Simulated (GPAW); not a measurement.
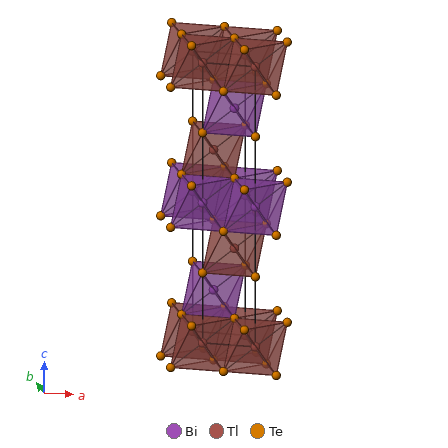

System: TlBiTe₂, space group R-3m (No. 166). The picture shows the conventional cell.

Input file:
```
from ase import Atoms
from ase.eos import EquationOfState
from ase.io import Trajectory
from ase.units import GPa
from ase.parallel import parprint
from gpaw import GPAW, PW, setup_paths

setup_paths.insert(0, '.')

atoms = Atoms(['Bi', 'Tl', 'Te', 'Te'],
              cell=[[2.2633308437, 1.3067346719, 7.7058774315],
                    [-2.2633308437, 1.3067346719, 7.7058774315],
                    [0.0, -2.6134693437, 7.7058774315]],
              scaled_positions=[[0.5, 0.5, 0.5],
                                [0.0, 0.0, 0.0],
                                [0.25, 0.25, 0.25],
                                [0.75, 0.75, 0.75]],
              pbc=True)

traj = Trajectory('eos.traj', 'w')
volumes, energies = [], []
for x in [0.94, 0.96, 0.98, 1.0, 1.02, 1.04, 1.06]:
    a = atoms.copy()
    a.set_cell(atoms.cell * x**(1 / 3), scale_atoms=True)
    calc = GPAW(mode=PW(600),
                xc='PBEsol',
                kpts={'size': (7, 7, 7), 'gamma': True},
                occupations={'name': 'fermi-dirac', 'width': 0.05},
                nbands=33,
                convergence={'density': 1e-05, 'energy': 1e-05},
                maxiter=150,
                txt=f'eos-{x:.2f}.txt')
    a.calc = calc
    energies.append(a.get_potential_energy(force_consistent=True))
    volumes.append(a.get_volume())
    p = -a.get_stress()[:3].mean() / GPa
    calc.write(f'eos-{x:.2f}.gpw')
    traj.write(a)
    parprint(f'{x:.2f} {volumes[-1]:10.4f} A^3 {energies[-1]:14.6f} eV {p:9.3f} GPa', flush=True)

v0, e0, B = EquationOfState(volumes, energies, eos='birchmurnaghan').fit()
parprint(f'V0 = {v0:.4f} A^3, E0 = {e0:.6f} eV, B0 = {B / GPa:.2f} GPa')
```

Command:
```bash
gpaw-setup -f PBEsol Bi Te Tl
OMP_NUM_THREADS=1 mpirun -n 4 gpaw python run.py
```

Computed with GPAW 26.7.0: PAW DFT in plane waves, on a grid or in atomic orbitals, no spin polarisation; energies at scaled volumes of the given cell, shape and fractions fixed, counted from the fit's minimum, third-order Birch-Murnaghan fit. Level: PBEsol.

k mesh 7×7×7; occupations Fermi–Dirac; smearing width 0.05 eV; potentials PAW data sets made by gpaw setup for the functional; wave cutoff 600 eV; program settings basis pw.

Predict the energy and pressure against volume. The volume takes the values 32.13, 32.82, 33.50, 34.19, 34.87, 35.55, 36.24 Å³/atom.

A third-order Birch–Murnaghan fit gives V0 = 32.55 Å³/atom, B0 = 45.6 GPa and B′ = 4.7. The energy is 0.78 meV/atom at volume 32.13 Å³/atom and 48.48 meV/atom at 36.24 Å³/atom; the lowest computed point is at volume 32.82 Å³/atom (0.31 meV/atom), and no other minimum shows. The pressure falls from 0.59 GPa at volume 32.13 Å³/atom to −3.82 GPa at 36.24 Å³/atom, and changes sign near 32.55 Å³/atom.

```csv
volume (Å³/atom),energy (meV/atom),pressure (GPa)
32.13,0.78,0.59
32.82,0.31,-0.38
33.50,3.74,-1.24
34.19,10.64,-2.01
34.87,20.63,-2.69
35.55,33.34,-3.29
36.24,48.48,-3.82
```

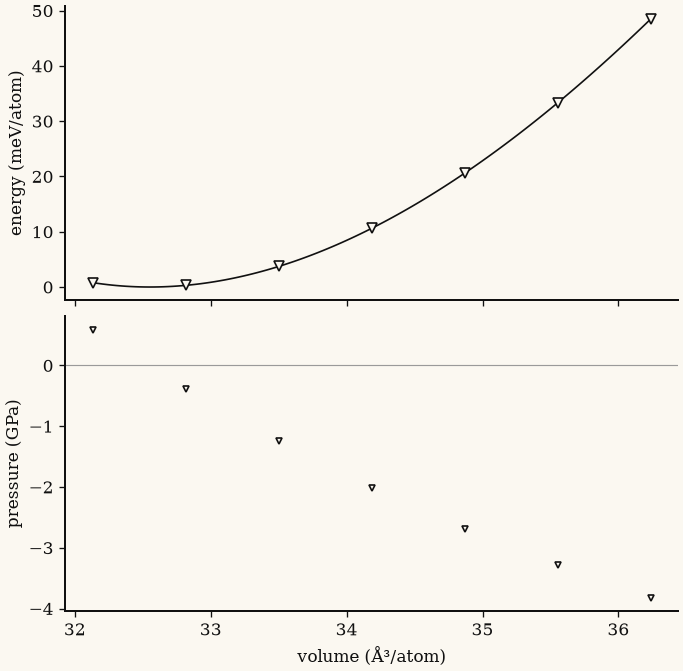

Caveats: spin-orbit coupling left out, heavy elements; the atomic fractions, and in a volume scan the shape, are frozen while scaling, which makes layered, chain and framework solids too stiff.

Cost: the PBEsol equation of state behind this (4 atoms in its input) needed 5.6 min (wall time) on 4 MPI ranks of Intel Xeon 6975P-C (Granite Rapids). The host was shared with other jobs.
